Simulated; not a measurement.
# K2MgCl4: what the electrons do

Space group I4/mmm. The cell comes from a database of computed structures, not from a measurement.

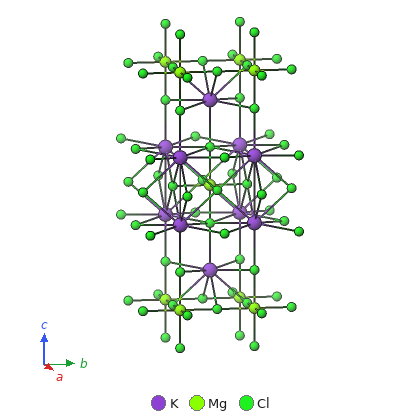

The conventional cell.

Input file:

```
crystal:
  lattice:
    - [0.0, -4.928353133, 0.0]
    - [4.928353133, 0.0, 0.0]
    - [-2.4641765665, 2.4641765665, 7.8093527014]
  atoms:
    - { symbol: K, position: [0.6419403, 0.6419403, 0.2838806] }
    - { symbol: K, position: [0.3580597, 0.3580597, 0.7161194] }
    - { symbol: Mg, position: [0.0, 0.0, 0.0] }
    - { symbol: Cl, position: [0.83966911, 0.83966911, 0.67933822] }
    - { symbol: Cl, position: [0.16033089, 0.16033089, 0.32066178] }
    - { symbol: Cl, position: [0.5, 0.0, 0.0] }
    - { symbol: Cl, position: [0.0, 0.5, 0.0] }
basis:
  ecutwfc: 500
  fft_grid_basis: typed
kpoints:
  mp_grid: { grid: [6, 6, 6] }
hamiltonian:
  xc: r2scan
  pseudopotentials: { kind: paw }
scf:
  occupations: { method: gaussian, width: 0.05 }
output:
  forces: true
  stress: true
  eigenvalues: true
  bader: true
  write_density: true
  volumetric_format: npy
  elf: true
```

Launched as:

```sh
dft run input.yaml --threads 2 --pin off --max-ram 4096MiB --backend cpu --events-out ev --progress --plain --runs-dir out
```

The picture shows the conventional cell (a = 4.93 Å, b = 4.93 Å, c = 15.62 Å, α = 90.00°, β = 90.00°, γ = 90.00°).

All numbers below come from DFT r2SCAN, scalar-relativistic, plane waves, PAW.

Core electrons are frozen (PAW), so the maps are meaningful between the atoms, not at the nuclei.

### 1. Bonding charge

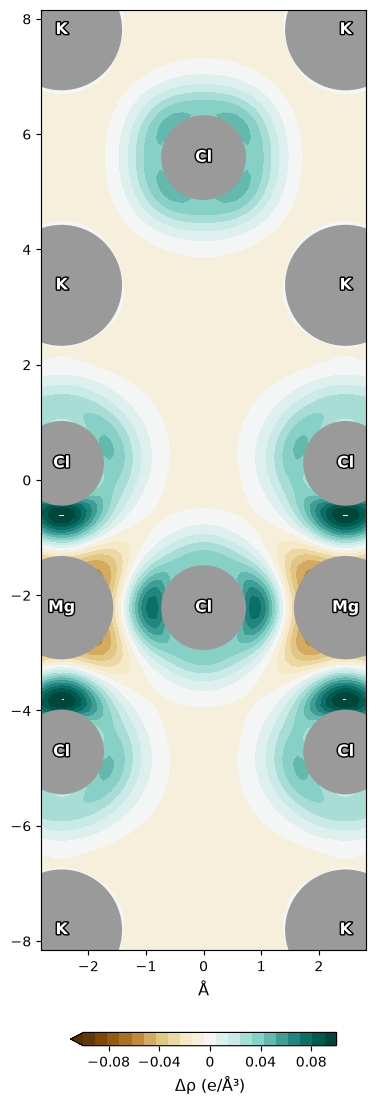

*Bonding charge density, ρ(crystal) − Σ ρ(neutral atoms): a map on the (100) plane of the conventional cell, with grey discs over the atomic cores. Cores are masked to 1.0 Å (K), 0.9 Å (Mg) and 0.7 Å (Cl).*

**Where does charge go when the atoms form this crystal?**

Cl–Mg (2.46 Å): Δρ is +0.03 e/Å³ at the midpoint.
- Cl–K (3.09 Å): Δρ is about zero at the midpoint, so little or no bond charge builds up halfway.
- Over the whole cell, outside the masked cores, the largest gain lies at the edge of the masked core of Cl, and the largest loss lies at the edge of the masked core of Mg.
- The rearranged charge, half the integral of |Δρ|, is about 0.19 e an atom.
- Bader charges: K +0.88, Mg +1.74 and Cl −0.88 e.

### 2. States by energy

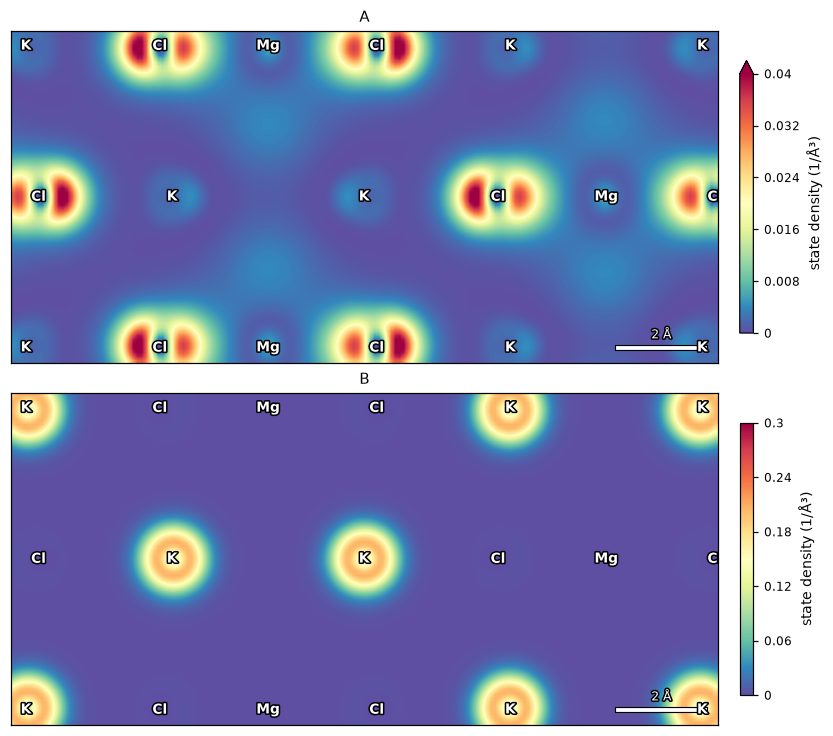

K2MgCl4: densities of the states in two energy windows, on the (110) plane of the conventional cell.

**Match the panels to the energy ranges (zero at the valence-band maximum): −11.53 to −11.36 eV and −2.8 to −1.4 eV.**

Panel A: −2.8 to −1.4 eV, the middle third of the upper valence band, mainly Cl 3p (over 95 %).
Panel B: −11.53 to −11.36 eV, a separate group of bands, mainly K 3p (over 95 %).
The characters are Löwdin shares on a minimal set of atomic orbitals.

### 3. Moving an atom

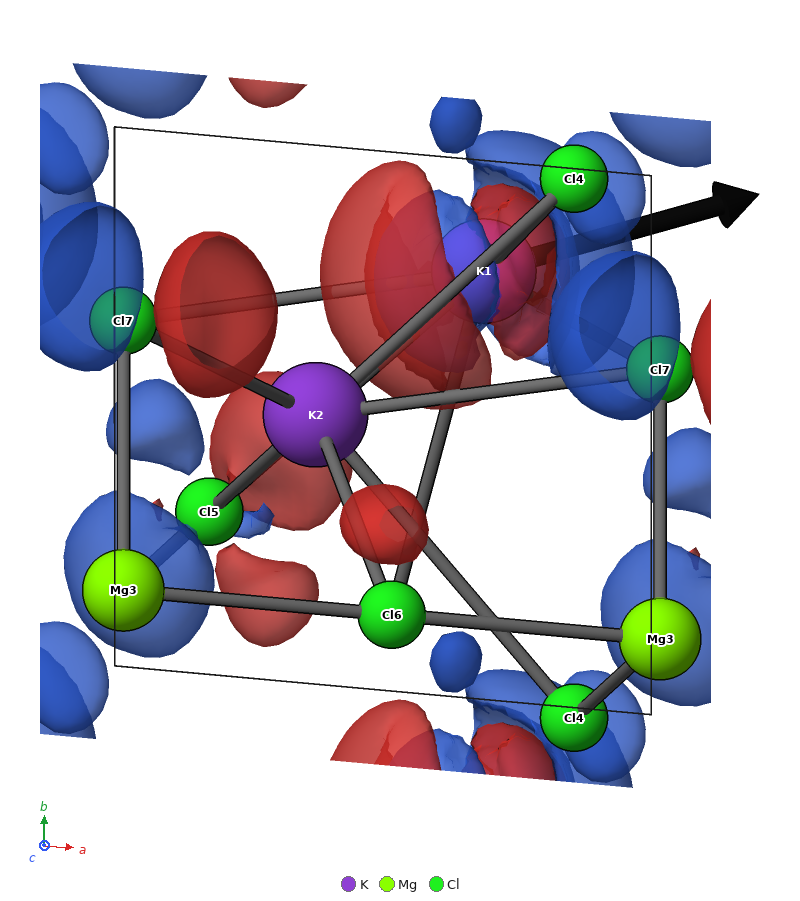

K1 was moved by 0.15 Å roughly along [2 1 0] in the axes of the cell drawn (arrow, not to scale). Change of the density less the rigid motion of the neutral atom's own density: blue surfaces at +0.001 and red ones at −0.001 e/Å³, in the cell of the calculation (origin moved) seen along the c axis.

**How do the electrons respond beyond following the atom?**

About 0.03 e is rearranged in the cell. Outside the cores the largest gain, 0.004 e/Å³, lies 0.9 Å from a chlorine nucleus, and the largest loss, 0.004 e/Å³, lies 1.2 Å from a potassium nucleus.

**How much does the computed force on the atom change?**

The force on it changes by 0.09 eV/Å along the move, against it: a stiffness of about 0.61 eV/Å² for this sublattice shift.

Run times: 52 s (base cell), 23 s (state densities) and 2.3 min (moved atom), on 2 threads of Arm Neoverse N1, with other jobs on the host.
